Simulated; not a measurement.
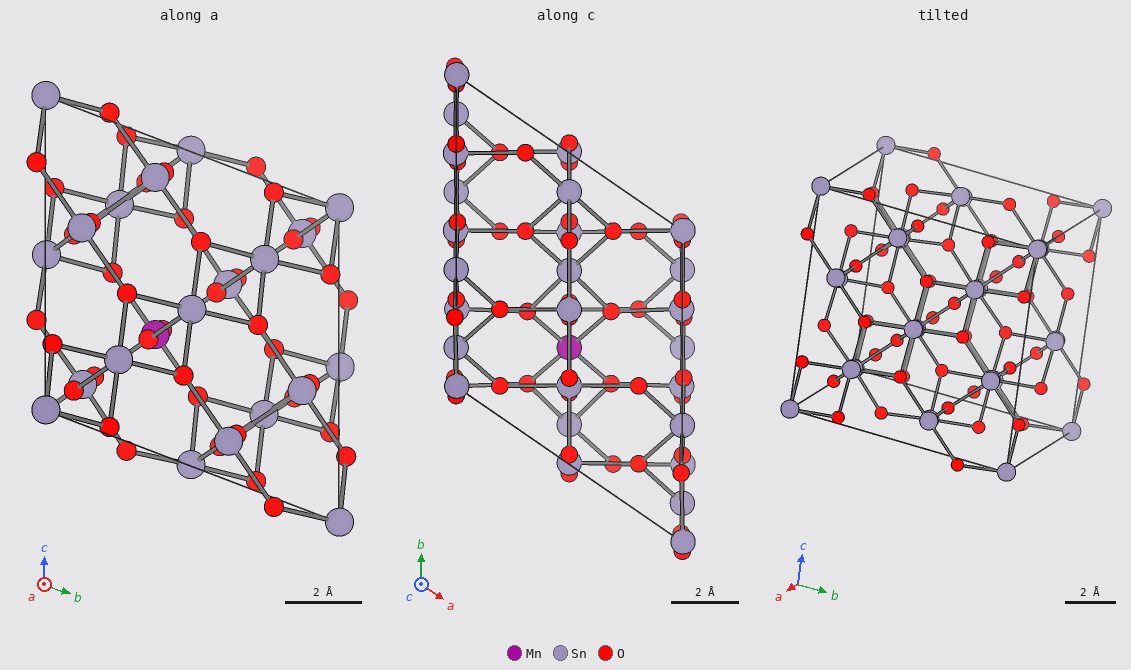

We look at a ball-and-stick model of the crystal along the a axis, along the c axis and slightly off an axis. The simulation cell is outlined; an atom on or near a face, edge or corner is repeated at each equivalent position. Cell: a = 9.410 Å, b = 9.410 Å, c = 9.410 Å, α = 93.02°, β = 118.27°, γ = 118.27°.

Notes on the structure:

- It has the composition MnSn15O32.
- It is face-centred orthorhombic, space group Fmmm (No. 69).
- Atoms per cell: 48 (1 Mn, 15 Sn, 32 O).
- The coordination shell of Mn holds six O in a distorted octahedral arrangement at about 2.0 Å. The neighbours of Sn are six O in a distorted octahedral arrangement at about 2.1 Å.
- Within bonding distance, the neighbour counts come to O 3.
- The bonds build a three-dimensional framework.

The structure comes from a structure listed in the Materials Project, repeated into a supercell with a point defect put in. The atoms were relaxed in a fixed cell with the program, DFT PBE, scalar-relativistic, plane waves, PAW.

A run of the PBE relaxation behind this (48 atoms in its input) took 7 min of wall time on 4 threads of Arm Neoverse N1, with a peak memory of 3 GiB. The command was `dft run input.yaml --threads 4 --pin off --max-ram 6144MiB --backend cpu --events-out ev --progress --plain --runs-dir out`. The host was shared, and the program was a development build.
